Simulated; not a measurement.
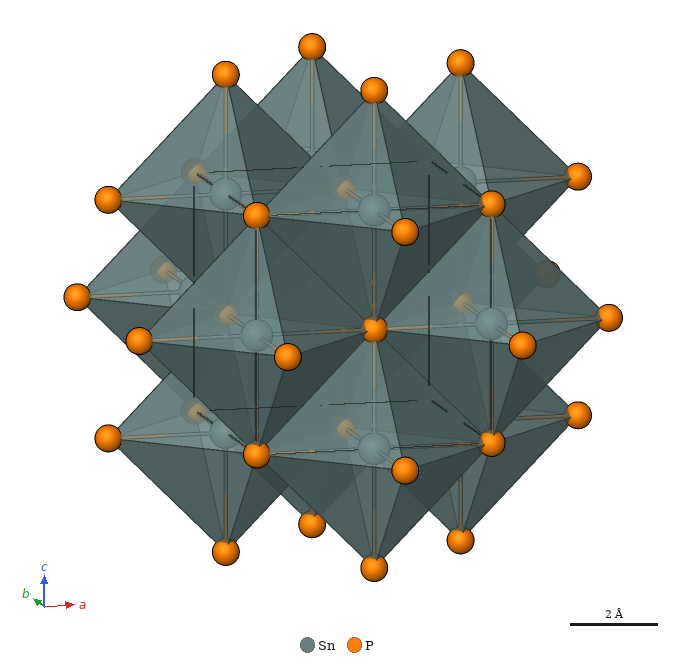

An orthographic polyhedral view of the structure, slightly off an axis. The edges of the conventional unit cell are marked. Some neighbours outside the box are added. Cell: a = 5.59 Å, b = 5.59 Å, c = 5.59 Å, α = 90.00°, β = 90.00°, γ = 90.00°.

The structure comes from a structure listed in the Materials Project. Earlier steps of the study may have refined or changed the cell and positions. It was the input of a calculation with the program.

> Caption:

The solid is SnP. It belongs to space group Fm-3m (No. 225) and has a face-centred cubic lattice. This arrangement goes by the name rock salt (NaCl type). Cell content 4 Sn, 4 P; Z = 4. The polyhedra are SnP6 octahedra; they share corners and edges. Sn bonds to six P in an octahedral arrangement at about 2.8 Å. Around each P lie six Sn in an octahedral arrangement at about 2.8 Å.

Run with an electronic-structure code, DFT PBE, scalar-relativistic, plane waves, PAW and these settings: 420 eV cutoff, k-points about 0.11 Å⁻¹ apart, Gaussian smearing of 0.1 eV, no spin polarisation.

> Metal or not?

No gap: in this calculation bands cross the Fermi level.

> What charge does Bader's analysis assign to each element?

Sn +0.86 e; P -0.86 e.

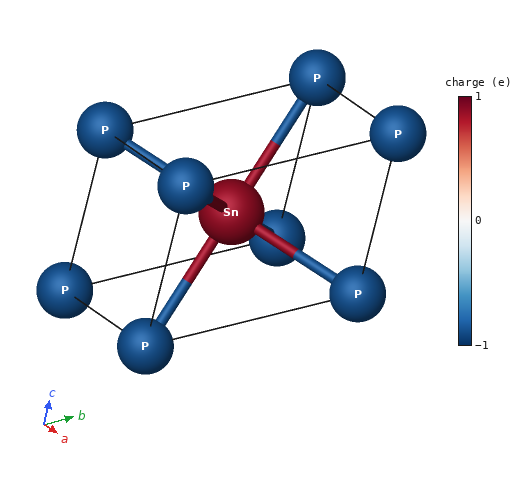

The atoms coloured by those charges. The run's cell of 2 atoms is drawn, so axes and origin can differ from the first picture.

> Are forces and stress small enough to call this relaxed?

Yes. All forces vanish to within 0.01 eV/Å. The pressure is 0.0 GPa, close to zero.

The PBE single point behind this (2 atoms in its input) took 26 s of wall time on one thread of Intel Xeon at 2.7 GHz, with a peak memory of 0.44 GiB. Command: `dft run input.yaml --threads 1 --pin off --max-ram 2560MiB --backend cpu --events-out ev --progress --plain --runs-dir out`. The host was shared with other jobs. The program was a development build.
